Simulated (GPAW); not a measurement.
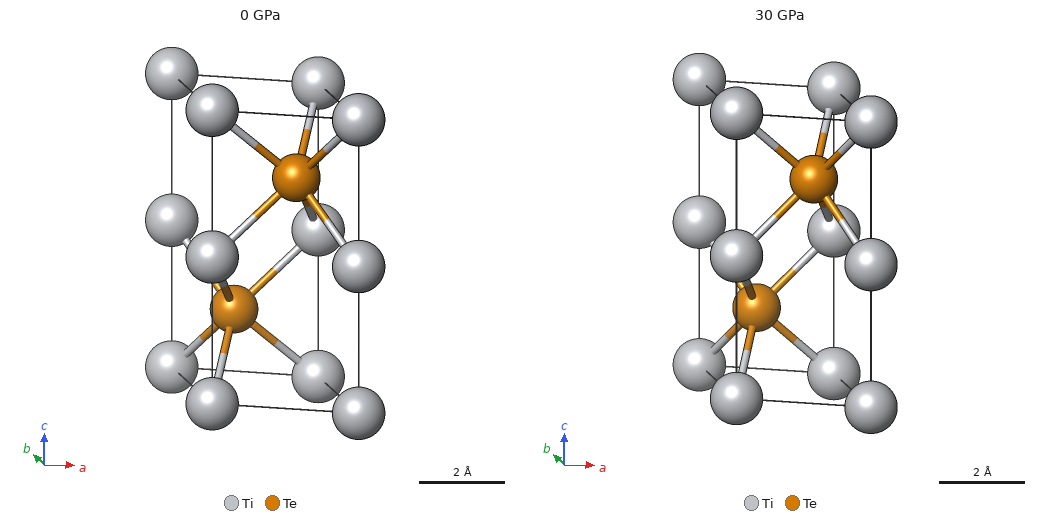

TiTe, nickel arsenide (NiAs) type, space group P6₃/mmc (No. 194), relaxed (cell and atoms) under a series of hydrostatic pressures; the conventional cell is drawn at the lowest and the highest, to one scale (sticks follow a distance rule). The start was a structure as deposited in the Crystallography Open Database.

Alike in all runs: GPAW 26.7.0; functional PBEsol; potentials PAW data sets generated in the run's folder for this functional; cutoff 600 eV; k mesh 6 × 6 × 3 on the run's cell of 4 atoms; occupations fermi-dirac, width 0.05 eV; no spin polarisation; no spin-orbit coupling.

| pressure (GPa) | volume (Å³/atom) | a (Å) | c (Å) |
| --- | --- | --- | --- |
| -0.1 | 20.272 | 3.601 | 7.220 |
| 2.0 | ? | ? | ? |
| 5.0 | 19.355 | 3.531 | 7.169 |
| 10.0 | 18.615 | 3.472 | 7.133 |
| 20.0 | 17.480 | 3.379 | 7.070 |
| 30.0 | 16.613 | 3.307 | 7.018 |

What equation of state do the given rows imply, and what volume does it predict for the missing row?

Answer. The fit gives V0 = 20.26 Å³/atom, B0 = 98 GPa and B0′ = 4.3, which puts the volume at 2.0 GPa at 19.87 Å³/atom. The run gave volume 19.871 Å³/atom; a 3.572 Å; c 7.192 Å.

Which axis yields most up to 30 GPa?

Answer. The a axis: a −8.2 %, c −2.8 %, against −18.0 % in volume.

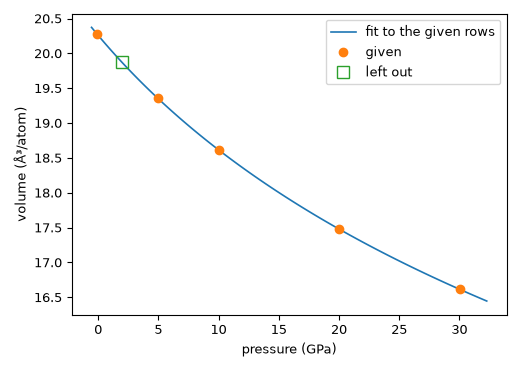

Volume against pressure, with the fit. The structure was kept in its own symmetry, so a change to another phase within this range wouldn't be seen.

Caveat: later steps reuse the first step's grids.

Run times: 6 timed runs behind this (PBEsol cell relaxation; inputs of 4 atoms) took 4.3 to 5.9 min of wall time each (median 5.2 min), on one thread of Arm Neoverse V1. The hosts were shared, so the times are rough.
